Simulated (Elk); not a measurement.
**InP: single-point calculation (part 2 of 2)**

The same run, continued: InP (2 atoms in the cell); DFT, TB-mBJ exchange potential with LDA correlation, all-electron APW+lo, Dirac cores, scalar-relativistic bands, no spin polarisation (Elk 11.2.3 (patched build)); R·Gmax 8, 10×10×10 k-mesh. The structure derives from an entry of the Crystallography Open Database. The run did not end well. It belongs to a series of runs on one base structure; here: TB-mBJ exchange potential.

Geometry of the input (Å; fractional positions):
```
0.0000  2.9305  2.9305
2.9305  0.0000  2.9305
2.9305  2.9305  0.0000
In 0.0000  0.0000  0.0000
P  0.7500  0.7500  0.7500
```

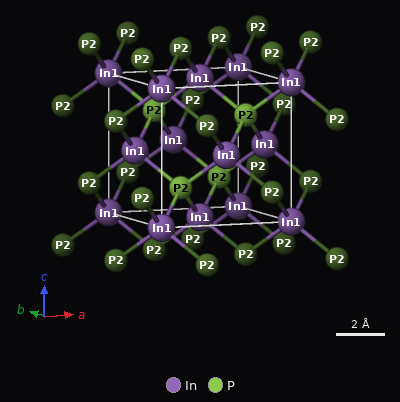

**Figure 1.** The input geometry (ball-and-stick view of the cell 4 times as large as that of the calculation, set on its symmetry axes, seen slightly off an axis; neighbours outside the cell are drawn fainter; atoms are numbered from 1 in the order of the input).

## INFO.OUT, continued
```
Charges :
 core                        :    40.00000000
 valence                     :    24.00000000
 interstitial                :    2.495689859
 muffin-tins (core leakage)
  species : 1 (In)
   atom 1                    :    47.56127407     (  0.1579546889E-03)
  species : 2 (P)
   atom 1                    :    13.94303607     (  0.2459747534E-03)
 total in muffin-tins        :    61.50431014
 total calculated charge     :    63.99946638
 total charge                :    64.00000000
 error                       :   0.5336240230E-03

Tran-Blaha '09 constant c :    1.365766655

┌─────────────────┐
│ Loop number : 2 │
└─────────────────┘

Energies :
 Fermi                       :    -0.37106342759647
 sum of occupied eigenvalues :     -3930.8098003455
 electron kinetic            :      6630.0698846891
 core electron kinetic       :      6364.6390425884
 Coulomb                     :     -12759.539397336
 Coulomb potential           :     -10080.848222231
 nuclear-nuclear             :     -596.74385384551
 electron-nuclear            :     -14253.743597856
 Hartree                     :      2090.9480543661
 Madelung                    :     -7719.1152862202
 xc potential                :     -480.03146280352
 exchange                    :      0.0000000000000
 correlation                 :      0.0000000000000
 electron entropic           :    -0.68211190012805E-04
 total energy                :     -6129.4695808579

Density of states at Fermi energy :    1.486988147
 (states/Hartree/unit cell)

Estimated indirect band gap :   0.1601771830E-01
 from k-point 1 to k-point 10
Estimated direct band gap   :   0.1777054536E-01
 at k-point 10

Charges :
 core                        :    40.00000000
 valence                     :    24.00000000
 interstitial                :    2.519923000
 muffin-tins (core leakage)
  species : 1 (In)
   atom 1                    :    47.55313589     (  0.1608987205E-03)
  species : 2 (P)
   atom 1                    :    13.92694111     (  0.2501433955E-03)
 total in muffin-tins        :    61.48007700
 total calculated charge     :    63.99945900
 total charge                :    64.00000000
 error                       :   0.5409959792E-03

Tran-Blaha '09 constant c :    1.362904207

RMS change in Kohn-Sham potential (target) :    15147.13051     (  0.1000000000E-05)
Absolute change in total energy (target)   :    95.34141195     (  0.1000000000E-02)

[... loops left out ...]

┌───────────────────┐
│ Loop number : 149 │
└───────────────────┘

Energies :
 Fermi                       :     0.20681921499085
 sum of occupied eigenvalues :     -3741.1750392765
 electron kinetic            :      6529.9582829759
 core electron kinetic       :      6314.1428779751
 Coulomb                     :     -12571.826707715
 Coulomb potential           :     -10022.322135772
 nuclear-nuclear             :     -596.74385384551
 electron-nuclear            :     -13938.097197283
 Hartree                     :      1963.0143434128
 Madelung                    :     -7560.6656398290
 xc potential                :     -248.81118647995
 exchange                    :      0.0000000000000
 correlation                 :      0.0000000000000
 electron entropic           :    -0.13904900194520E-07
 total energy                :     -6041.8684247533

Density of states at Fermi energy :   0.1274979494E-03
 (states/Hartree/unit cell)

Estimated indirect band gap :   0.6255493986E-01
 from k-point 1 to k-point 1
Estimated direct band gap   :   0.6255493986E-01
 at k-point 1

Charges :
 core                        :    40.00000000
 valence                     :    24.00000000
 interstitial                :    4.255887613
 muffin-tins (core leakage)
  species : 1 (In)
   atom 1                    :    46.89577271     (  0.3985845777E-03)
  species : 2 (P)
   atom 1                    :    12.84833968     (  0.8102059119E-03)
 total in muffin-tins        :    59.74411239
 total calculated charge     :    63.99866386
 total charge                :    64.00000000
 error                       :   0.1336143209E-02

Tran-Blaha '09 constant c :    1.218716796

RMS change in Kohn-Sham potential (target) :   0.1022378376     (  0.1000000000E-05)
Absolute change in total energy (target)   :   0.2367414709E-08 (  0.1000000000E-02)

┌───────────────────┐
│ Loop number : 150 │
└───────────────────┘

Reached self-consistent loops maximum

Energies :
 Fermi                       :     0.20681921499183
 sum of occupied eigenvalues :     -3741.1750392811
 electron kinetic            :      6529.9582829675
 core electron kinetic       :      6314.1428779735
 Coulomb                     :     -12571.826707711
 Coulomb potential           :     -10022.322135772
 nuclear-nuclear             :     -596.74385384551
 electron-nuclear            :     -13938.097197273
 Hartree                     :      1963.0143434081
 Madelung                    :     -7560.6656398249
 xc potential                :     -248.81118647686
 exchange                    :      0.0000000000000
 correlation                 :      0.0000000000000
 electron entropic           :    -0.13904899840305E-07
 total energy                :     -6041.8684247572

Density of states at Fermi energy :   0.1274979459E-03
 (states/Hartree/unit cell)

Estimated indirect band gap :   0.6255494003E-01
 from k-point 1 to k-point 1
Estimated direct band gap   :   0.6255494003E-01
 at k-point 1

Charges :
 core                        :    40.00000000
 valence                     :    24.00000000
 interstitial                :    4.255887613
 muffin-tins (core leakage)
  species : 1 (In)
   atom 1                    :    46.89577271     (  0.3985845776E-03)
  species : 2 (P)
   atom 1                    :    12.84833968     (  0.8102059122E-03)
 total in muffin-tins        :    59.74411239
 total calculated charge     :    63.99866386
 total charge                :    64.00000000
 error                       :   0.1336143250E-02

Tran-Blaha '09 constant c :    1.218716796

┌──────────────────────────────┐
│ Self-consistent loop stopped │
└──────────────────────────────┘

Warning : core states of species 1 leak from the muffin-tin :   0.3985845776E-03

Warning : core states of species 2 leak from the muffin-tin :   0.8102059122E-03

Wrote STATE.OUT
```

## File EVALCORE.OUT
```
Species :    1 (In), atom :    1
 n =  1, l =  0, k =  1 :   -1020.531279
 n =  2, l =  0, k =  1 :   -152.5367398
 n =  2, l =  1, k =  1 :   -142.1252335
 n =  2, l =  1, k =  2 :   -134.3593552
 n =  3, l =  0, k =  1 :   -28.79791809
 n =  3, l =  1, k =  1 :   -24.58417031
 n =  3, l =  1, k =  2 :   -23.18471225
 n =  3, l =  2, k =  2 :   -15.77967488
 n =  3, l =  2, k =  3 :   -15.49299486
 n =  4, l =  0, k =  1 :   -4.079922888

Species :    2 (P), atom :    1
 n =  1, l =  0, k =  1 :   -76.60867257
 n =  2, l =  0, k =  1 :   -6.116888981
 n =  2, l =  1, k =  1 :   -4.246875676
 n =  2, l =  1, k =  2 :   -4.213417095
```

## File LINENGY.OUT
```
Species : 1 (In), atom : 1
 APW functions :
  l = 0, energy derivative = 0 :   0.1500000000
  l = 1, energy derivative = 0 :   0.1500000000
  l = 2, energy derivative = 0 :   0.1500000000
  l = 3, energy derivative = 0 :   0.1500000000
  l = 4, energy derivative = 0 :   0.1500000000
  l = 5, energy derivative = 0 :   0.1500000000
  l = 6, energy derivative = 0 :   0.1500000000
  l = 7, energy derivative = 0 :   0.1500000000
  l = 8, energy derivative = 0 :   0.1500000000
  l = 9, energy derivative = 0 :   0.1500000000
  l = 10, energy derivative = 0 :   0.1500000000
 local-orbital functions :
  l.o. = 1, l = 0, energy derivative = 0 :   0.1500000000
  l.o. = 1, l = 0, energy derivative = 1 :   0.1500000000
  l.o. = 2, l = 1, energy derivative = 0 :   0.1500000000
  l.o. = 2, l = 1, energy derivative = 1 :   0.1500000000
  l.o. = 3, l = 2, energy derivative = 0 :   0.1500000000
  l.o. = 3, l = 2, energy derivative = 1 :   0.1500000000
  l.o. = 4, l = 1, energy derivative = 0 :   0.1500000000
  l.o. = 4, l = 1, energy derivative = 0 :   -2.551603542
  l.o. = 5, l = 2, energy derivative = 0 :   0.1500000000
  l.o. = 5, l = 2, energy derivative = 0 :  -0.3451054395

Species : 2 (P), atom : 1
 APW functions :
  l = 0, energy derivative = 0 :   0.1500000000
  l = 1, energy derivative = 0 :   0.1500000000
  l = 2, energy derivative = 0 :   0.1500000000
  l = 3, energy derivative = 0 :   0.1500000000
  l = 4, energy derivative = 0 :   0.1500000000
  l = 5, energy derivative = 0 :   0.1500000000
  l = 6, energy derivative = 0 :   0.1500000000
  l = 7, energy derivative = 0 :   0.1500000000
  l = 8, energy derivative = 0 :   0.1500000000
  l = 9, energy derivative = 0 :   0.1500000000
  l = 10, energy derivative = 0 :   0.1500000000
 local-orbital functions :
  l.o. = 1, l = 0, energy derivative = 0 :   0.1500000000
  l.o. = 1, l = 0, energy derivative = 1 :   0.1500000000
  l.o. = 2, l = 1, energy derivative = 0 :   0.1500000000
  l.o. = 2, l = 1, energy derivative = 1 :   0.1500000000
  l.o. = 3, l = 0, energy derivative = 0 :   0.1500000000
  l.o. = 3, l = 0, energy derivative = 0 :   0.3292824532
```

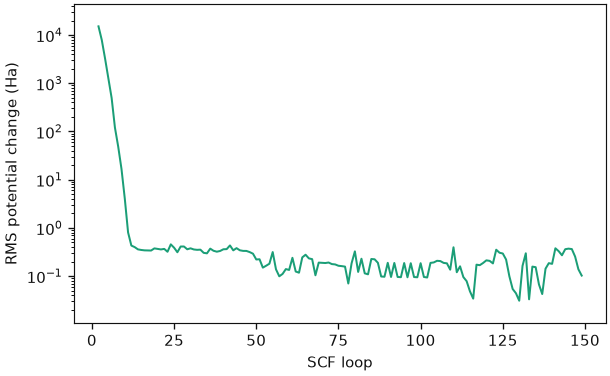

**Figure 2.** Convergence of the self-consistent field: RMS potential change against the SCF loop. The residual wanders between about 0.04 and 0.4 in the later steps with no lasting fall.

## Outcome

| quantity | value |
| --- | --- |
| outcome | not converged |
| space group (tolerance 0.01 Å) | F-43m (216) |
| energy without exchange and correlation | −6041.868425 hartree |
| Fermi energy | 0.206819 hartree |
| gap on the k-point mesh | 1.70 eV |
| hardware | 1 CPU thread, shared host |
| wall time | 13 min |
| peak memory | 0.12 GiB |

## What went wrong

The run did not converge. Its last values aren't those of a finished run. Warnings of the run: failed to reach self-consistency after 150 loops; core states of species 1 leak from the muffin-tin; core states of species 2 leak from the muffin-tin.
